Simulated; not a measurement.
```
Si O
1.0
    -5.08327   -5.08327    0.00000
    -5.08327    5.08327    0.00000
     5.08327    0.00000   -7.09890
Si O
7 16
Direct
  0.01633 0.75062 0.50039
  0.61782 0.87884 0.27435
  0.13890 0.33928 0.26050
  0.84392 0.62220 0.72636
  0.37823 0.16220 0.74013
  0.22247 0.51095 0.00557
  0.71719 0.99048 0.99502
  0.48365 0.25065 0.63824
  0.97461 0.75012 0.67054
  0.94583 0.14058 0.14326
  0.39135 0.72537 0.17223
  0.34543 0.24995 0.36242
  0.80338 0.75016 0.33061
  0.00608 0.56013 0.88335
  0.56473 0.11346 0.89319
  0.30318 0.36188 0.85712
  0.71991 0.77661 0.82821
  0.69464 0.42230 0.51342
  0.19000 0.95953 0.58987
  0.62425 0.94032 0.11752
  0.17346 0.38720 0.10750
  0.68189 0.07944 0.48709
  0.10148 0.54270 0.41047
```

Spin-polarised.

The calculation used DFT PBE, scalar-relativistic, plane waves, PAW.

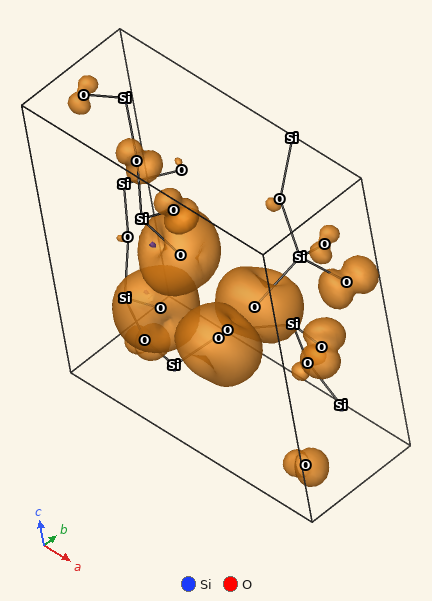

Si₇O₁₆ (cell with a defect). Isosurfaces of the spin density at +0.02 (orange) and −0.02 e/Å³ (purple), seen slightly off an axis. Sticks mark near contacts.

> Describe the spin distribution.

The largest spin moments sit on O: +0.7 μB (×4) in one cell of 23 atoms, with smaller moments on other sites: O (up to +0.06 μB): parallel main moments (a ferromagnetic arrangement) in this solution. The cell of the calculation (23 atoms) carries 4.0 μB of net spin moment.

Cost: the PBE relaxation behind this (23 atoms in its input) needed 6 min on 4 threads of Intel Xeon at 2.5 GHz (Skylake/Cascade Lake), with a peak memory of 1.2 GiB. Launch command: `dft run input.yaml --threads 4 --pin off --max-ram 10240MiB --backend cpu --events-out ev --progress --plain --runs-dir out`. The host was shared with other jobs. The program was a development build.
